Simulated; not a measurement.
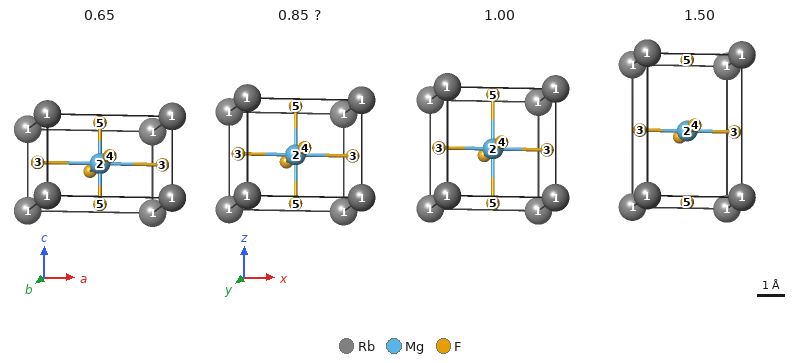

Crystalline RbMgF₃ (Pm-3m): the ratio of the cell's length along z to its lengths across, counted as 1 for the reference, is changed at fixed volume (a tetragonal or Bain path), with the atoms kept at their fractional coordinates. x, y and z are the Cartesian axes of the input. Style: ball-and-stick. Shown: the cell of the calculation, along the b axis, with a slight tilt.

Computed with DFT LDA, scalar-relativistic, plane waves, PAW. Set-up: plane-wave cutoff 420 eV; k-point mesh 6 × 6 × 6; occupations gaussian; smearing width 0.05 eV; no spin polarisation. Energies (free energies at the smearing named) are counted from the cell as listed in its source, which wasn't relaxed.

| axial ratio over its reference value | E − E(ref) (meV/atom) |
| --- | --- |
| 0.650 | 777 |
| 0.707 | 428 |
| 0.780 | 184 |
| 0.850 | ? |
| 0.920 | 16 |
| 0.960 | 4 |
| 1.000 | 0 |
| 1.050 | 5 |
| 1.100 | 18 |
| 1.200 | 64 |
| 1.300 | 131 |
| 1.414 | 233 |
| 1.500 | 328 |

Fill in the missing row.

A straight line between the two neighbours gives 100 meV/atom. A cubic through the four nearest rows (0.707, 0.780, 0.920, 0.960) gives, with Lagrange weights, (−0.1370)(428) + (0.5986)(184) + (0.9231)(16) + (−0.3847)(4) = 65 meV/atom. The calculation gives 69 meV/atom, so the cubic is 4 meV/atom too low and the straight line 31 meV/atom too high, as the curve bends upwards here.

The whole profile:

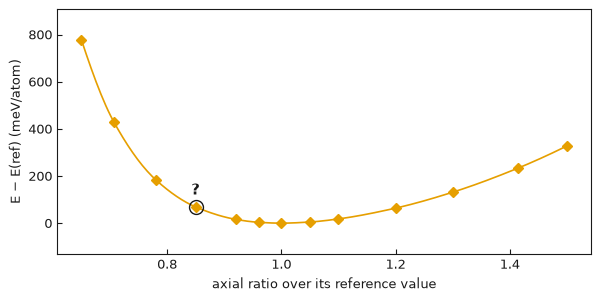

Run times: 13 of the runs behind this (LDA single point; inputs of 5 atoms) took 1.8 to 3 s of wall time each (median 2.9 s), on one thread (processor not recorded). The program was a development build.
